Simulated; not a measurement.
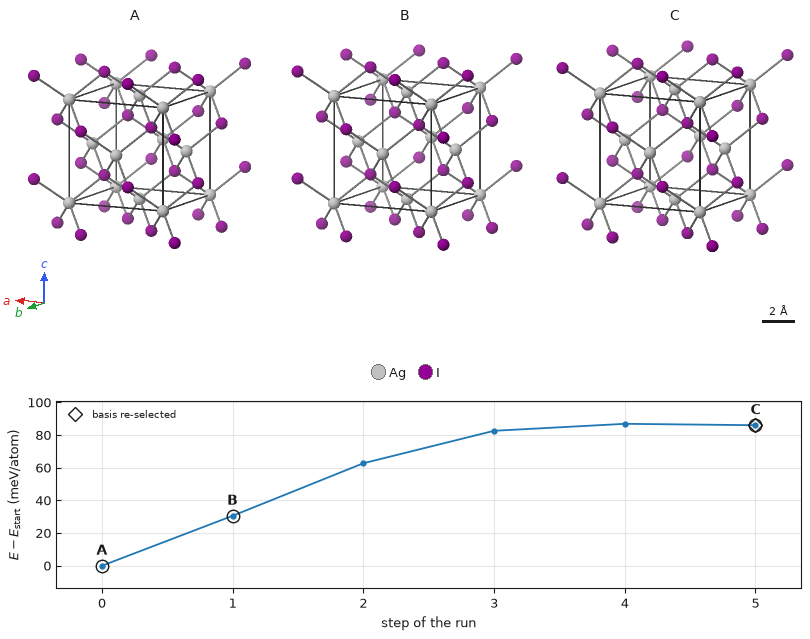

Frames of a relaxation of a crystal of AgI (set up in F-43m), marked on the history of the run. A ball-and-stick model of the conventional cell (4 times the calculation's cell), seen from a free direction. Lengths and directions refer to the drawn axes.

Case: relaxed at -3 GPa.

Level of theory: DFT PBE, scalar-relativistic, plane waves, PAW. Settings: plane-wave cutoff 420 eV; k-point mesh 8 × 8 × 8; occupations fixed; target pressure -3 GPa; no spin polarisation; cell and atoms relaxed; force threshold 0.001 eV/Å; at most 60 steps.

Q: What happens along the run?

A: No atom moves by more than 0.005 Å relative to the cell. The volume changes by +20.8 %, with a = b = c 6.628 → 7.059 Å (+6.5 %). Some distances before and after: Ag–I 2.870 → 3.057 Å. The space group stays F-43m (No. 216). Over 4 accepted moves (5 points after the start) the energy rises by 86.1 meV per atom. With the target pressure of -3 GPa, the enthalpy E + pV changes by −55.7 meV per atom. All forces vanish by symmetry, so only the cell relaxes. Pressure: 0.00 GPa at the start and −2.98 GPa at the end. At 1 point the geometry stayed and the basis and grid were re-selected for the new cell (energy shift of 0.9 meV per atom at most each time). Energy changes below include the shifts from bases selected anew. From step 0 to 1: volume +11.3 %, energy +30.6 meV per atom. From step 1 to 5: volume +8.6 %, energy +55.5 meV per atom.

```json
{"step": "0", "E − E(0), meV/atom": "0.00", "pressure, GPa": "0.00", "volume, Å³/atom": "36.398", "note": ""}
{"step": "1", "E − E(0), meV/atom": "30.60", "pressure, GPa": "-2.08", "volume, Å³/atom": "40.506", "note": ""}
{"step": "2", "E − E(0), meV/atom": "62.79", "pressure, GPa": "-2.70", "volume, Å³/atom": "42.625", "note": ""}
{"step": "3", "E − E(0), meV/atom": "82.66", "pressure, GPa": "-2.95", "volume, Å³/atom": "43.743", "note": ""}
{"step": "4", "E − E(0), meV/atom": "86.93", "pressure, GPa": "-3.00", "volume, Å³/atom": "43.971", "note": ""}
{"step": "5", "E − E(0), meV/atom": "86.08", "pressure, GPa": "-2.98", "volume, Å³/atom": "43.971", "note": "same geometry, new basis"}
```

Timing: the PBE cell relaxation behind this (2 atoms in its input) took 60 s of wall time on one thread (processor not recorded). The command was `dft run input.yaml --threads 1 --pin off --max-ram 1228MiB --backend cpu --events-out ev --progress --plain --runs-dir out`. The program was a development build.
